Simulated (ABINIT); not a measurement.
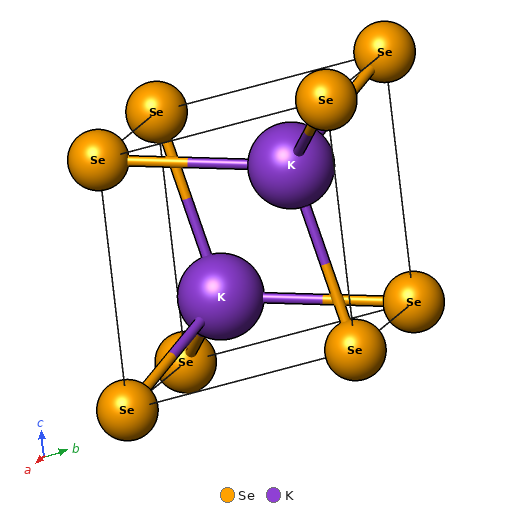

System: K₂Se, space group Fm-3m (No. 225). The picture shows the cell.

Input file:
```
# Datasets
ndtset 3

# Pseudopotentials
pp_dirpath "./"
pseudos "Se.hgh, K.hgh"

# Structure
acell 10.2569640955 10.2569640955 10.2569640955
rprim
     0.0000000000     0.7071067812     0.7071067812
     0.7071067812     0.0000000000     0.7071067812
     0.7071067812     0.7071067812     0.0000000000
ntypat 2
znucl 34 19
natom 3
typat 1 2 2
xred
            0.0            0.0            0.0
            3/4            3/4            3/4
            1/4            1/4            1/4

# Plane-wave basis
ecut 22.0

# k points
ngkpt 2 2 2
nshiftk 4
shiftk
     0.5000000000     0.5000000000     0.5000000000
     0.5000000000     0.0000000000     0.0000000000
     0.0000000000     0.5000000000     0.0000000000
     0.0000000000     0.0000000000     0.5000000000

# Exchange and correlation
ixc 7

# Bands and occupations
nband 4
occopt 1

# SCF cycle
nstep 80
diemac 6.0

# Output
prteig 0
prtebands 0
prtwf 0
prtden 0
prtpot 0

# Dataset 1: ground state
kptopt1 1
tolvrs1 1.0e-15
prtwf1 1

# Dataset 2: derivatives of the wave functions by k
iscf2 -3
rfelfd2 2
rfdir2 1 1 1
getwfk2 1
kptopt2 2
nqpt2 1
qpt2 0.0 0.0 0.0
tolwfr2 1.0e-18
prtwf2 1

# Dataset 3: response at q = 0 to electric field
rfelfd3 3
rfdir3 1 1 1
getwfk3 1
getddk3 2
kptopt3 2
nqpt3 1
qpt3 0.0 0.0 0.0
tolvrs3 1.0e-8
```

Command:
```bash
abinit run.abi > log 2>&1
mrgddb < mrgddb.in > mrgddb.log 2>&1
anaddb anaddb.abi > anaddb.log 2>&1
```

Method: Born effective charges by linear response at the zone centre, in units of the proton charge, Cartesian axes of the given cell; plane-wave DFT, no spin polarisation (ABINIT 10.8.3). Level: LDA.

- k mesh: 2×2×2
- occupations: fixed
- potentials: HGH LDA
- wave cutoff: 598.7 eV
- program settings: cutoff over hint 0.81

Predict the mean Born effective charge of each atom. The cases: Se; K 1; K 2.

The largest in size is that of Se, −2.03 e, and the charges add up to 0.00 e. The charges are isotropic.

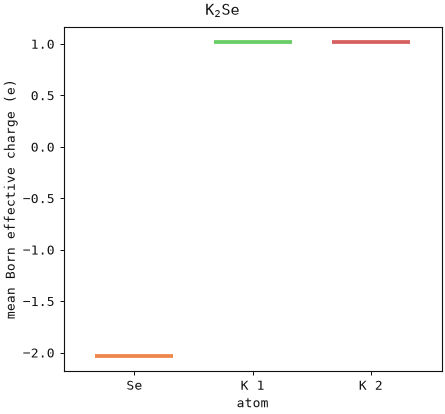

Keep in mind: cutoff too low for stress; shifted mesh, misses the zone centre; the cutoff is too low for a sound stress, which is left out.

The ABINIT run behind this (3 atoms in its input) needed 24 s of wall time on one thread of Arm Neoverse V2. The host was shared with other jobs.
